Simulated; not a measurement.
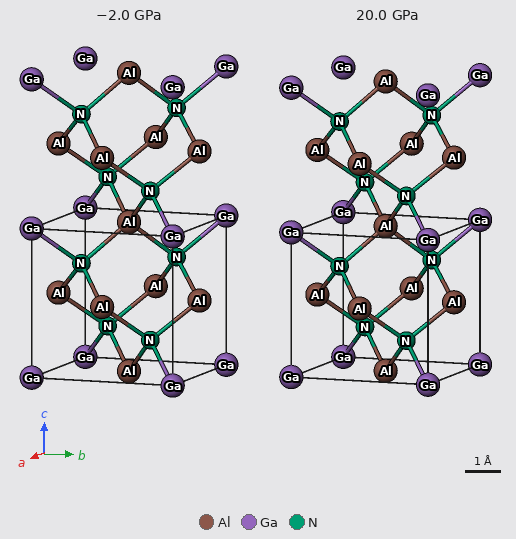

A crystal of Al$_{3}$GaN$_{4}$ (set up in P-43m), relaxed (cell and atoms) at several target pressures. The picture shows the first and the last member. A ball-and-stick model of the cell of the calculation, repeated 1 × 1 × 2 with one cell outlined, seen slightly off an axis.

Computed with an electronic-structure code: DFT r2SCAN, scalar-relativistic, plane waves, PAW. (plane-wave cutoff 500 eV; k-point mesh 6 × 6 × 6; occupations gaussian; smearing width 0.02 eV; no spin polarisation; cell and atoms relaxed; force threshold 0.008 eV/Å)

```
pressure (GPa)  volume (Å³/atom)  a (Å)  band gap (eV)
          −2.0            10.762  4.416           3.99
           0.0            10.657  4.401           4.00
           2.0                 ?      ?              ?
           5.0            10.412  4.367           4.03
          10.0            10.193  4.336           4.05
          20.0             9.816  4.282           4.08
```

Q: One row is withheld. What does the calculation give there?

A: Murnaghan's form V = V₀(1 + B′P/B₀)^(−1/B′), with V₀ = 10.657 Å³ from the row at zero pressure, fits the other rows with B₀ = 206 GPa and B′ = 3.99 (largest miss 0.001 Å³). At 2.0 GPa it gives 10.657 × (1 + 3.99 × 2.0/206)^(−1/3.99) = 10.556 Å³ per atom. The calculation gives 10.556 Å³/atom (a = 4.387 Å). The estimate is right to the digits shown. For the gap a parabola through the rows −2.0, 0.0, 5.0 gives 4.01 eV, and the calculation 4.01 eV (semilocal gaps, lower than measured ones as a rule). From the first member to the last: Ga–N 1.954 → 1.896 Å, Al–N 1.898 → 1.841 Å.

The whole series:

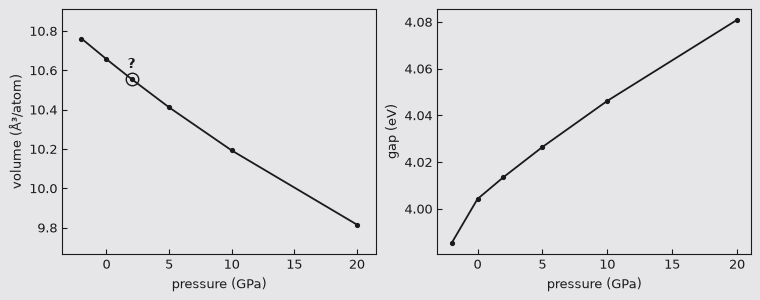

Whether another phase lies lower wasn't checked.

Timing: 6 of the runs behind this (inputs of 8 atoms) took 13 to 42 s of wall time each (median 26 s), on 2 threads of Arm Neoverse V1 or Intel Xeon Platinum 8259CL (Skylake/Cascade Lake). For example: r2SCAN cell relaxation, 42 s. Launch command: `dft run input.yaml --threads 2 --pin off --max-ram 5120MiB --backend cpu --events-out ev --progress --plain --runs-dir out`. The hosts were shared with other jobs. The program was a development build.
